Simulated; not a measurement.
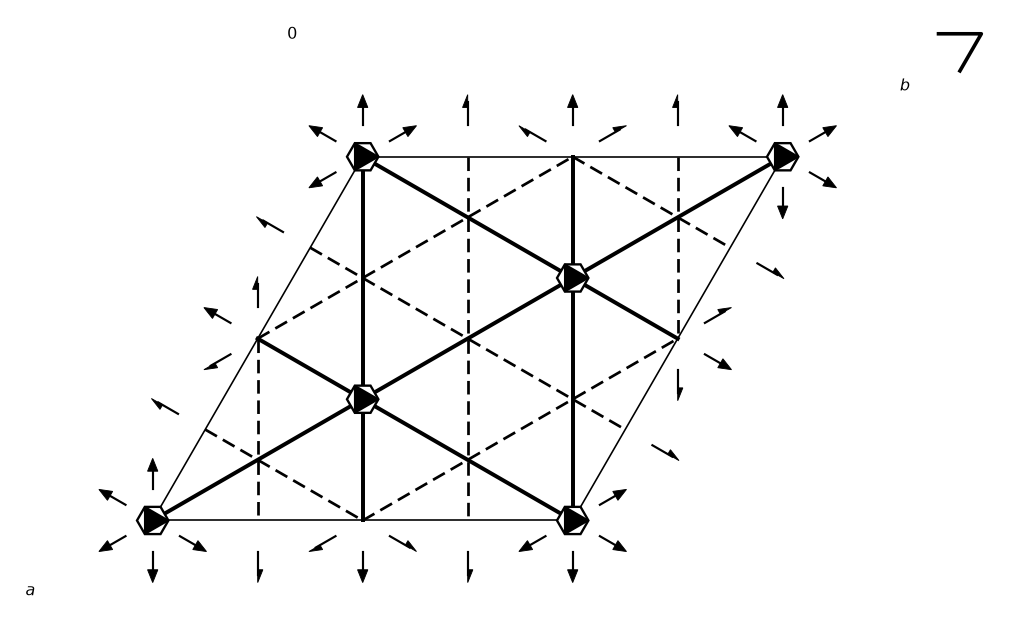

Symmetry elements of a space group, projected down c, computed from the operations of a computed or model structure of composition NbN.

Symbols follow the International Tables: origin at the upper left, the third axis towards the viewer; heavy, dashed, dotted, dash-dotted and dash-dot-dot lines are mirror, in-plane glide, out-of-plane glide, diagonal (n; with arrows d) and double (e) glide planes seen edge on; arrows at the rim are 2 (full head) and 2₁ (half head) axes in the plane; the corner sign is a plane parallel to the page; fractions are heights. Handed screw axes carry their printed symbol instead of tails.

**Give the Hermann–Mauguin symbol and number.**

P-6m2, No. 187; primitive hexagonal, point group -6m2, 12 general positions a cell.

**List the elements shown.**

−6 axes along c at (0, 0), (1/3, 2/3), (2/3, 1/3); mirror planes holding c and [1 2 0] or [2 1 0] or [−1 1 0]; in-plane glide planes holding c and [1 2 0] or [2 1 0] or [−1 1 0]; a mirror plane normal to c at height 0; 2 axes along [1 2 0] at height 0; 2 axes along [2 1 0] at height 0; 2 axes along [−1 1 0] at height 0; 2₁ axes along [1 2 0] at height 0; 2₁ axes along [2 1 0] at height 0; 2₁ axes along [−1 1 0] at height 0. Heights repeat every half period; positions are (a, b) fractions, modulo 1.

**Write the general positions (in any order).**

x, y, z; −x+y, −x, −z; −y, x−y, z; x, y, −z; −x+y, −x, z; −y, x−y, −z; −y, −x, −z; x, x−y, z; −x+y, y, −z; −y, −x, z; x, x−y, −z; −x+y, y, z

Run time: the PBEsol single point behind this (2 atoms in its input) took 11 s (wall time) on one thread (processor not recorded). The program was a development build.
